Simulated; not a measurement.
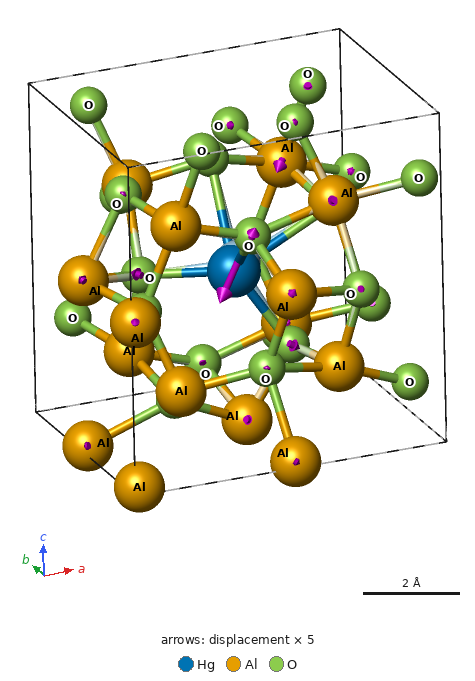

This is a relaxation of a defect cell of composition Al15HgO24 (cell charge −1). The starting structure is drawn faded, the final one solid; purple arrows show the displacements, magnified 5 times.

A ball-and-stick model of the cell of the calculation (origin shifted), seen slightly off an axis.

The calculation used DFT PBEsol, scalar-relativistic, plane waves, PAW. Settings: plane-wave cutoff 420 eV; k-point mesh 2 × 2 × 2; occupations gaussian; smearing width 0.02 eV; mesh shifted by (0.5, 0.5, 0.5); no spin polarisation; atoms relaxed in a fixed cell; force threshold 0.03 eV/Å; at most 40 steps.

### Atoms of which element are displaced furthest, and by how much?

Mercury: up to 0.23 Å, against 0.08 Å for aluminium.

### Describe the change and its energy.

Over 5 geometry steps the energy falls by 0.329 eV per cell of the calculation. Largest force component: 1.4 eV/Å at the start, 0.0098 eV/Å at the end. The Hg atom moves most: 0.23 Å along [−1 −1 −1]. By element the largest moves are Hg 0.23 Å, Al 0.08 Å, O 0.06 Å. The lattice vectors keep their values. Among the contacts that change: Hg–O 2.292 → 2.459 Å, Al–O 1.965 → 2.015 Å, Al–O 1.956 → 1.915 Å, Al–O 1.939 → 1.904 Å. Bond angles that change, for instance: O–Hg–O 150.5° → 140.1°, Hg–O–Al 119.5° → 113.7°, O–Hg–O 110.8° → 116.4°.

Limits of the set-up: the periodic images lie only 7.0 Å apart, so the values are limited by the cell's size; the cell is charged, on a uniform background, and energies carry no finite-size correction.

Run time: the PBEsol relaxation behind this (40 atoms in its input) took 14 s of wall time on 8 threads of Arm Neoverse V2, with a peak memory of 0.69 GiB. Launch command: `dft run input.yaml --threads 8 --pin off --max-ram 16384MiB --backend cpu --events-out ev --progress --plain --runs-dir out`. The host was shared with other jobs. The program was a development build.
